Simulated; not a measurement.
Structure data:

```
CELL_PARAMETERS angstrom
5.09615 0.00000 0.00000
0.00000 5.17662 0.00000
-0.88134 0.00000 5.19738
ATOMIC_POSITIONS crystal
Hf 0.27713 0.04298 0.20817
Hf 0.72287 0.54298 0.29183
Hf 0.72287 0.95702 0.79183
Hf 0.27713 0.45702 0.70817
O 0.44718 0.75815 0.47994
O 0.55282 0.25815 0.02006
O 0.55282 0.24185 0.52006
O 0.44718 0.74185 0.97994
O 0.07108 0.33705 0.34114
O 0.92892 0.83705 0.15886
O 0.92892 0.66295 0.65886
O 0.07108 0.16295 0.84114
```

Before looking at a picture, describe the arrangement of atoms.

Answer. The material is HfO2. Its lattice is primitive monoclinic, its space group P2_1/c (No. 14). In the cell are 4 Hf, 8 O, which makes 4 formula units. Hf bonds to seven O at 2.04 to 2.23 Å. O takes two kinds of site: 4e with four Hf at 2.14 to 2.23 Å; 4e with three Hf at 2.04 to 2.13 Å. Some metal-metal contacts may not be counted. The bonds build a three-dimensional framework.

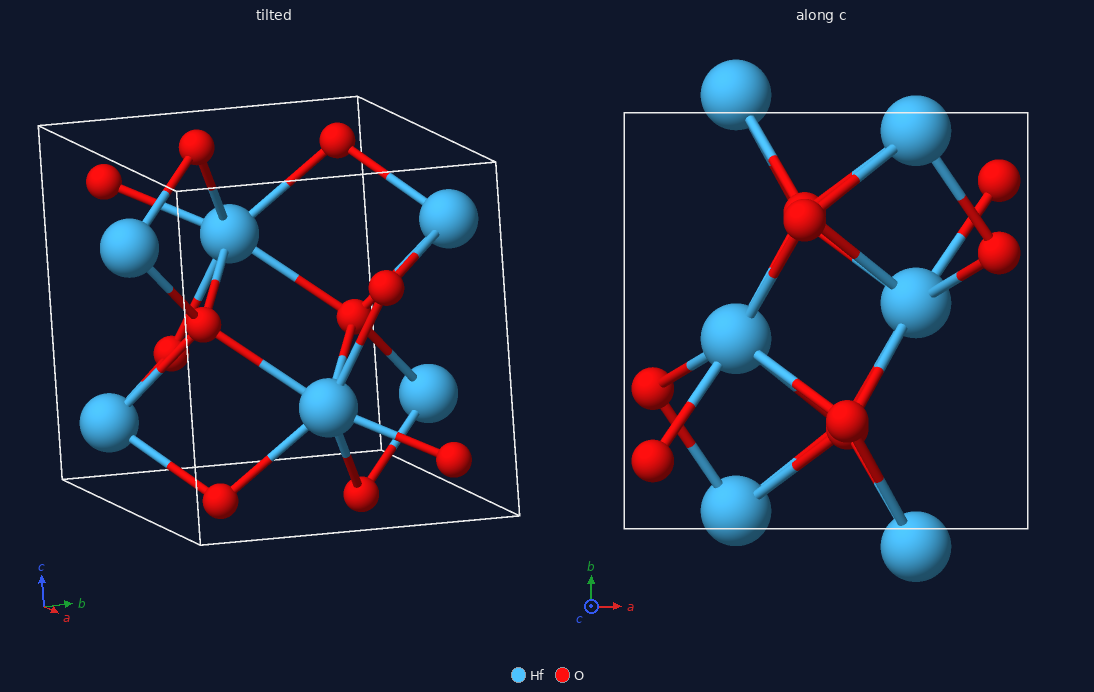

Drawn in the ball-and-stick manner and seen slightly off an axis and along the c axis. One conventional unit cell is outlined, and atoms on its boundary appear in each equivalent place. Colours: hafnium blue, oxygen red.

The structure was taken from a structure as deposited in the Crystallography Open Database. Earlier steps of the study may have refined or changed the cell and positions. A calculation with the program used it as input.

The PBEsol phonon run behind this needed 7.1 min on 4 threads of Arm Neoverse V1, with a peak memory of 3.8 GiB. Launch command: `dft run input.yaml --threads 4 --pin off --max-ram 7372MiB --backend cpu --events-out ev --progress --plain --runs-dir out`. The host was shared with other jobs. The program was a development build.
